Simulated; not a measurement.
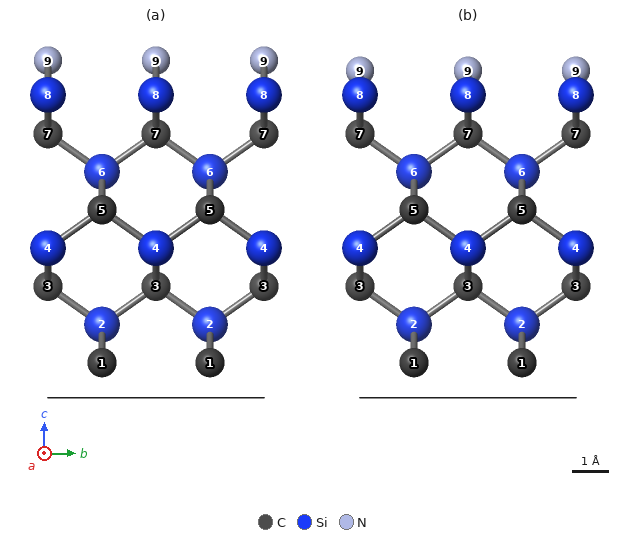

The structure of a slab of composition Si$_{4}$C$_{4}$N (cut from the F-43m phase) before (left) and after (right) a constrained relaxation, at one scale.

The picture is a ball-and-stick view of the 2 × 2 repeat of the cell, outlined in the plane, without the vacuum, seen along the a axis.

Case: N over the place (2/4, 0/4) of the surface cell, its height relaxed. The slab is the (1 0 0) face of SiC with N on it. 8 atoms are held fixed.

Computed with DFT PBEsol, scalar-relativistic, plane waves, PAW. (plane-wave cutoff 420 eV; k-point mesh 9 × 9 × 1; occupations gaussian; smearing width 0.05 eV; collinear spin; dipole correction; atoms relaxed in a fixed cell; force threshold 0.02 eV/Å; at most 25 steps)

Question: What changed between the two?

Answer: Over 4 accepted moves (5 points after the start) the energy falls by 0.330 eV per cell of the calculation. The largest force component left free by the constraints goes from 1.5 to 0.0078 eV/Å. 1 step only repeated the SCF at the same geometry. The atom that moves furthest is N9 (0.29 Å along the normal (−c)). Si and C stay in place. The cell stays as it was. Near-neighbour distances that change, for instance: Si8–N9 1.826 → 1.688 Å. Among the angles between lasting bonds that change: N9–Si8–N9 115.1° → 131.7°, Si8–N9–Si8 115.1° → 131.7°, C7–Si8–N9 176.7° → 168.4°. The program noted that the starting moments weren't kept.

Limits of the set-up: the periodic images lie only 3.1 Å apart, so the values are limited by the cell's size.

The PBEsol relaxation behind this (9 atoms in its input) took 2.4 min of wall time on 2 threads of Intel Xeon Platinum 8259CL (Skylake/Cascade Lake), with a peak memory of 0.75 GiB. The command was `dft run input.yaml --threads 2 --pin off --max-ram 5120MiB --backend cpu --events-out ev --progress --plain --runs-dir out`. The host was shared with other jobs. The program was a development build.
